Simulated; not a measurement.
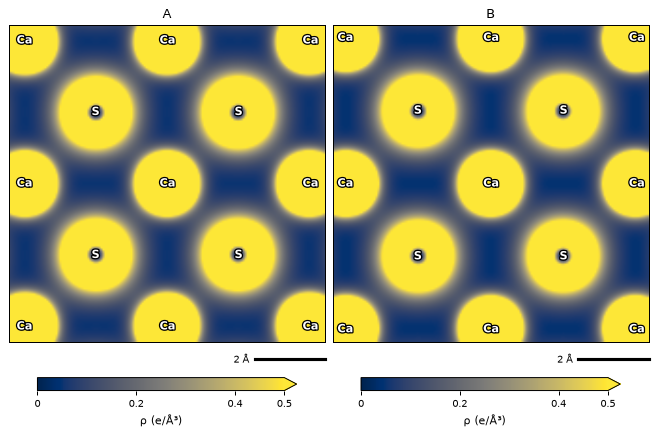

CaS. The valence charge density (pseudo) of two cells that differ in size, on the (101) plane of each (indices in the axes of the calculation cell), at one length scale and on one colour scale: B has 25.2 Å³ an atom and A 23.8.

The calculation used DFT PBE, scalar-relativistic, plane waves, PAW.

The density is the valence pseudo-density of a PAW calculation; it isn't the true density close to the nuclei.

What does the compression do to the bonding and the properties?

Answer. From the larger cell to the smaller, the shortest Ca–S contact goes from 2.93 to 2.87 Å, and the density at its midpoint from 0.17 to 0.19 e/Å³; the pressure goes from −3.7 to −1.1 GPa; the Kohn–Sham gap goes from 2.5 eV to 2.4 eV.

Time and hardware: of two timed runs behind this (PBE single point; inputs of 2 atoms), the shorter needed 2.2 s of wall time and the longer 2.3 s, on one thread of Arm Neoverse V1. The hosts were shared, and the program was a development build.
